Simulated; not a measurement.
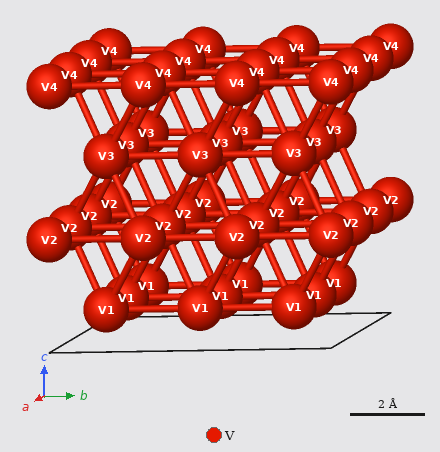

Starting structure of a slab of composition V (cut from the Im-3m phase). A ball-and-stick model of the 3 × 3 repeat of the cell, outlined in the plane, without the vacuum, seen slightly off an axis.

Case: clean slab, lower half held. The slab is the (1 1 0) face of V. 2 atoms are held fixed.

Level of theory: DFT PBEsol, scalar-relativistic, plane waves, PAW.

Input
```yaml
crystal:
  lattice:
    - [2.5624431093, 0.0, 0.0]
    - [-0.8541477031, 2.415894532, 0.0]
    - [0.0, 0.0, 23.2766781127]
  atoms:
    - { symbol: V, position: [0.5, 0.5, 0.3651723824] }
    - { symbol: V, position: [0.0, 0.0, 0.4550574608] }
    - { symbol: V, position: [0.5, 0.5, 0.5449425392] }
    - { symbol: V, position: [0.0, 0.0, 0.6348276176] }
basis:
  ecutwfc: 420
kpoints:
  mp_grid: { grid: [12, 12, 1] }
hamiltonian:
  xc: pbesol
scf:
  occupations: { method: gaussian, width: 0.1 }
output:
  forces: true
  eigenvalues: true
relax:
  adjacent_minimum: "off"
  f_tol: 0.03
  max_steps: 70
  constraints: [{ sites: [0, 1] }]
efield:
  axis: 3
  dipole_correction: true
```

### Where does the constrained relaxation end?

After 3 geometry steps the energy has fallen by 30.0 meV per cell of the calculation. The largest force component left free by the constraints goes from 0.44 to 0.00026 eV/Å. The largest move is that of V4, 0.14 Å along the normal (−c). The lattice vectors keep their values. Near-neighbour distances that change, for instance: V3–V4 2.562 → 2.467 Å, V3–V4 (another image) 2.959 → 2.877 Å, V2–V3 2.562 → 2.546 Å, V2–V3 (another image) 2.959 → 2.945 Å. Among the angles between lasting bonds that change: V3–V4–V3 70.5° → 73.7°.

The end point in the same view:

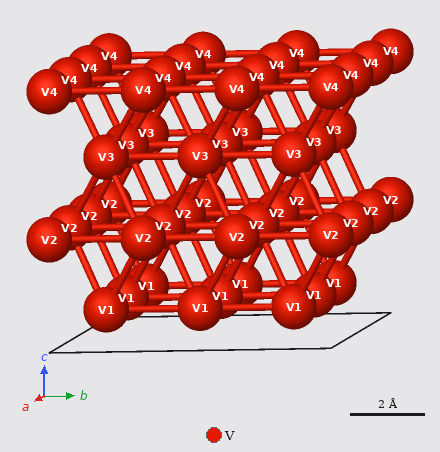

Time and hardware: a run of the PBEsol relaxation behind this (4 atoms in its input) took 83 s (wall time) on one thread (processor not recorded). The program was a development build.
